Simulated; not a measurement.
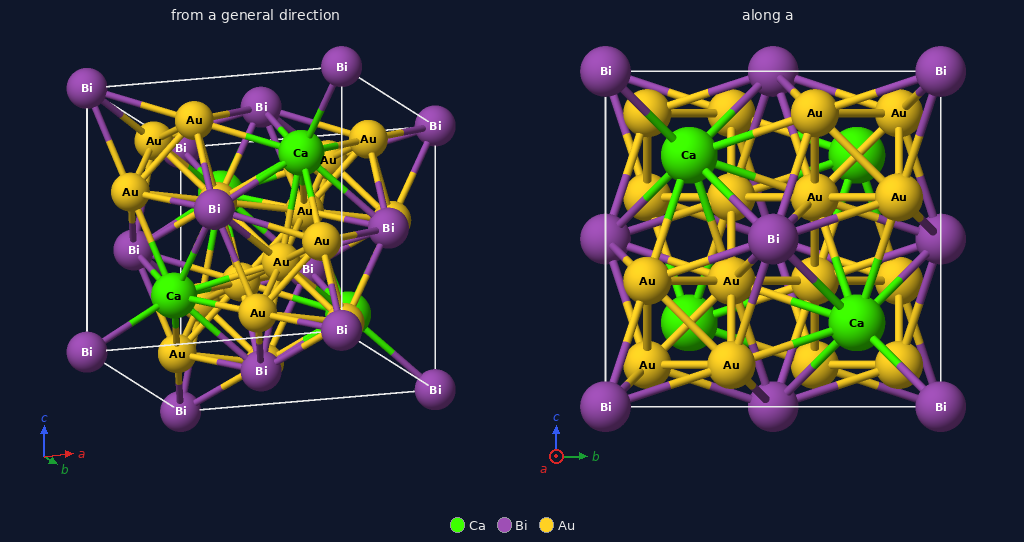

A ball-and-stick rendering, viewed from a general direction and along the a axis. Lines trace the edges of the conventional unit cell.

Lattice parameters: a = 8.00 Å, b = 8.00 Å, c = 8.00 Å, α = 90.00°, β = 90.00°, γ = 90.00°.

### Count the atoms and give the formula.

CaBiAu$_{4}$. The cell holds 4 Ca, 4 Bi, 16 Au, counting shared atoms by their share.

### Lattice type?

Face-centred cubic.

### What extended units do the bonds make?

The bonds build a three-dimensional framework.

The cell started as a structure listed in the Materials Project. Earlier steps of the study may have refined or changed the cell and positions. The program was used for an electronic-structure calculation on it.

The PBE single point behind this (6 atoms in its input) needed 8.7 s on one thread (processor not recorded). The program was a development build.
